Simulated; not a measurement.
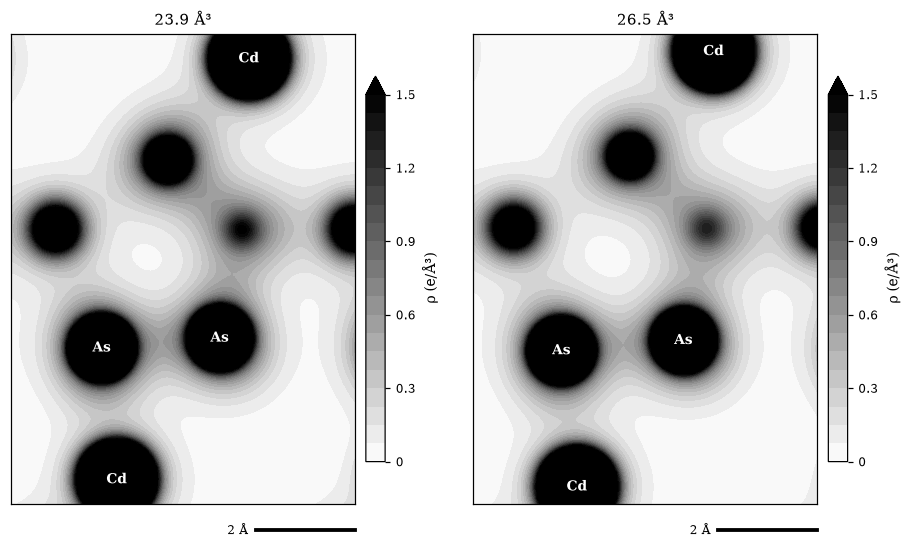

CdAs$_{2}$. The valence electron density of cells scaled evenly to different volumes (given per atom above each panel), on the (101) plane of each (indices in the axes of the cell below), at one length scale and on one colour scale.

A structure from a database of computed crystals, not necessarily the ambient phase.

Level of theory: Kohn-Sham DFT of a periodic cell, PBEsol, built-in PAW.

The largest cell:

```
CELL_PARAMETERS angstrom
-4.07195 4.07195 2.39391
4.07195 -4.07195 2.39391
4.07195 4.07195 -2.39391
ATOMIC_POSITIONS crystal
Cd 0.00000 0.00000 0.00000
Cd 0.75000 0.25000 0.50000
As 0.43671 0.62500 0.31171
As 0.87500 0.68671 0.31171
As 0.31329 0.12500 0.68829
As 0.37500 0.56329 0.68829
```

| volume (Å³/atom) | As–As contact in the plane (Å) | ρ at its midpoint (e/Å³) | pressure (GPa) | 
| --- | --- | --- | --- |
| 23.92 | 2.395 | 0.602 | 2.6 | 
| 24.43 | 2.412 | ? | ? | 
| 26.46 | 2.477 | 0.529 | −3.2 | 

What values belong in the row with question marks?

Answer. Over the known rows ln ρ falls by 1.58 per Å of As–As distance (the line through the two), which gives 0.586 e/Å³ at 2.412 Å; the calculation gives 0.586 e/Å³. For the pressure, a straight line in volume between the neighbouring rows gives 1.4 GPa; the calculation gives 1.2.

Run times: 3 timed runs behind this (PBEsol single point; inputs of 6 atoms) took 31 to 34 s of wall time each, on one thread of Intel Xeon at 2.3 GHz. Launch command: `dft run input.yaml --threads 1 --pin off --max-ram 3584MiB --backend cpu --events-out ev --progress --plain --runs-dir out`. The hosts were shared with other jobs. The program was a development build.
